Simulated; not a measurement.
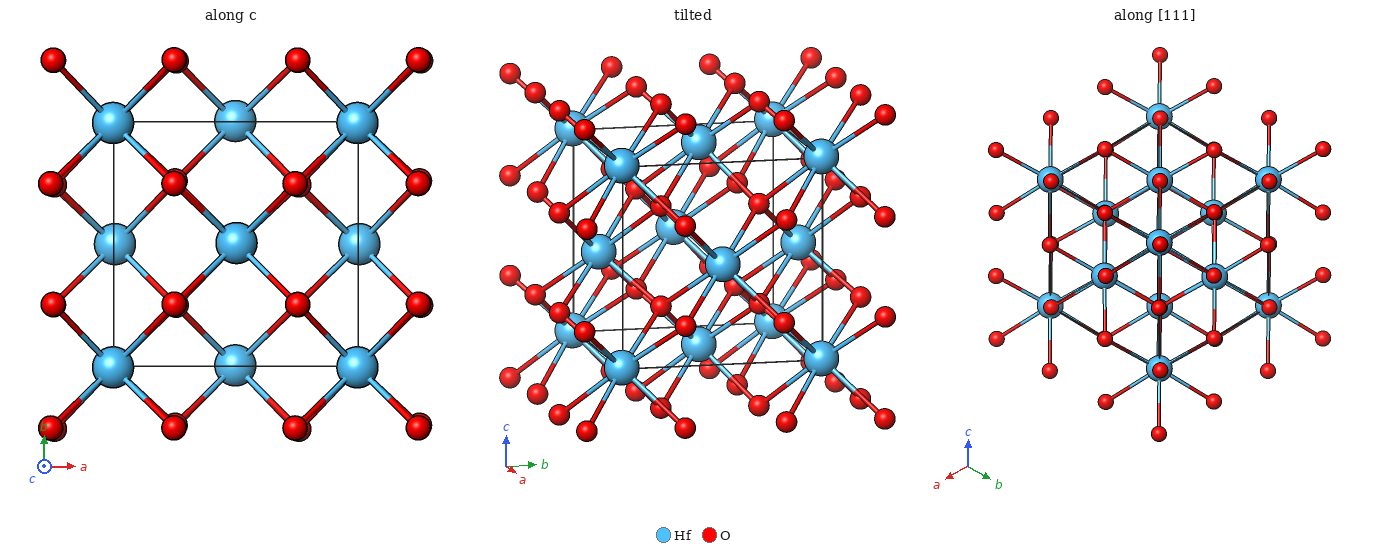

The image is a ball-and-stick drawing of a crystal, viewed along the c axis, slightly off an axis and along [111]. The frame is the unit cell; atoms at its boundary are shown with their periodic copies. A few atoms beyond the faces are included.

Describe the crystal.

This is HfO2. No symmetry beyond translations is left (P1). It is a distorted form of a face-centred cubic structure, space group Fm-3m (No. 225) within 0.25 Å: fluorite (CaF₂ type). It has 12 atoms to the cell (4 Hf, 8 O). Around each Hf lie eight O in a distorted cubic arrangement. Each O atom is coordinated by four Hf in a distorted tetrahedral arrangement. Some metal-metal contacts may not be counted. The bonds build a three-dimensional framework.

Provenance: a structure as deposited in the Crystallography Open Database. The cell was then strained or its atoms displaced on purpose. The program was used for an electronic-structure calculation on it.

At this level of theory the run's own cell isn't at rest (forces up to 1.9 eV/Å), so its distances can differ from those at equilibrium, the more so the softer the solid.

Time and hardware: the r2SCAN single point behind this (12 atoms in its input) needed 1.8 min (wall time) on 2 threads of virtual AMD Turin (Zen 5), with a peak memory of 1.5 GiB. Launch command: `dft run input.yaml --threads 2 --pin off --max-ram 5120MiB --backend cpu --events-out ev --progress --plain --runs-dir out`. The host was shared, and the program was a development build.
